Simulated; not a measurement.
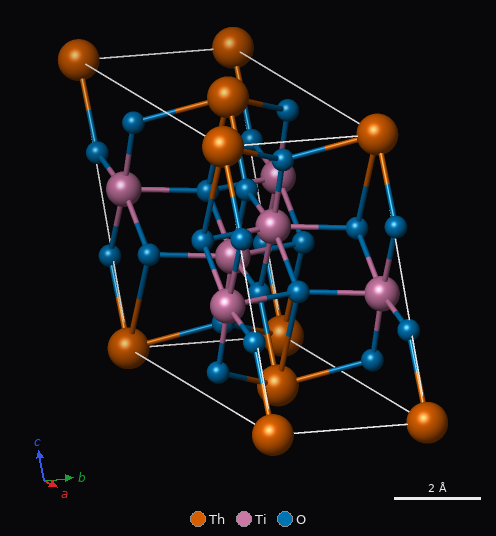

Crystal structure, ball-and-stick style, seen slightly off an axis. Lines trace the edges of the conventional unit cell. Cell: a = 9.85 Å, b = 3.84 Å, c = 7.06 Å, α = 90.00°, β = 118.82°, γ = 90.00°.

Where the cell comes from: a structure as deposited in the Crystallography Open Database, scaled to 101.2 % of the listed volume. No relaxation was applied. It went into a calculation with the program.

### What is this?

Chemical formula ThTi2O6. Its lattice is base-centred monoclinic, its space group C2/m (No. 12). The cell comprises 2 formula units: 2 Th, 4 Ti, 12 O. Th bonds to eight O in a distorted cubic arrangement at about 2.3 to 2.9 Å. The coordination shell of Ti holds six O at about 1.9 to 2.1 Å. O takes three kinds of site: 4i with two Ti and one Th (about 1.9 to 2.0 Å to Ti, 2.3 Å to Th); 4i with two Th and one Ti (about 2.4 Å to Th, 1.9 Å to Ti); 4i with three Ti and one Th (about 2.0 to 2.1 Å to Ti, 2.9 Å to Th). Some metal-metal contacts may not be counted. The bonds build a three-dimensional framework.

All computed values are from the program, DFT, PAW plane waves, PBE. Settings: an energy cutoff of 420 eV, k-points about 0.36 Å⁻¹ apart, Fermi-Dirac smearing of 0.075 eV, no spin polarisation.

### Classify it as metallic or gapped, with the value.

An insulator at this level, with a gap of 3.24 eV on the k-mesh.

### Predict the Bader charges.

Th +2.75 e; Ti +2.26 e; O -1.21 e.

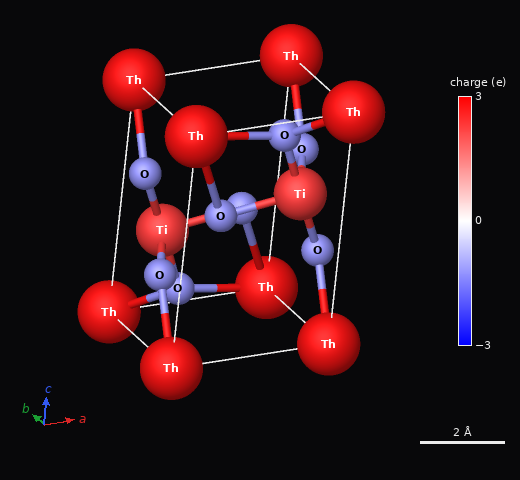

The atoms coloured by those charges. The run's cell of 9 atoms is drawn, so axes and origin can differ from the first picture.

### Does the calculation find this structure at rest?

No. The largest force is 0.97 eV/Å, on O. The pressure is 2.0 GPa, so the cell would expand. The stress isn't hydrostatic: its largest component is 3.8 GPa in size.

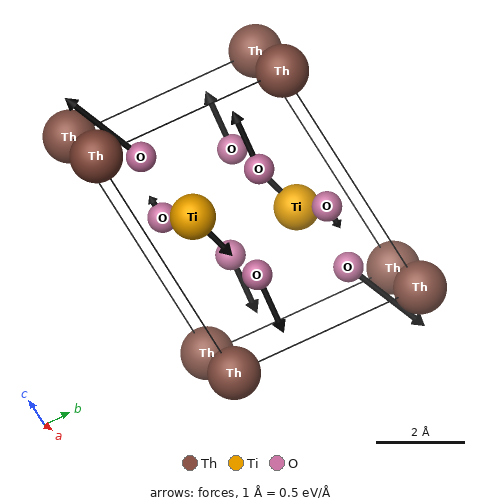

The forces as arrows. The run's cell of 9 atoms is drawn, so axes and origin can differ from the first picture.

Time and hardware: the run behind this (9 atoms in its input) needed 1.7 min of wall time on one thread (processor not recorded). The program was a development build.
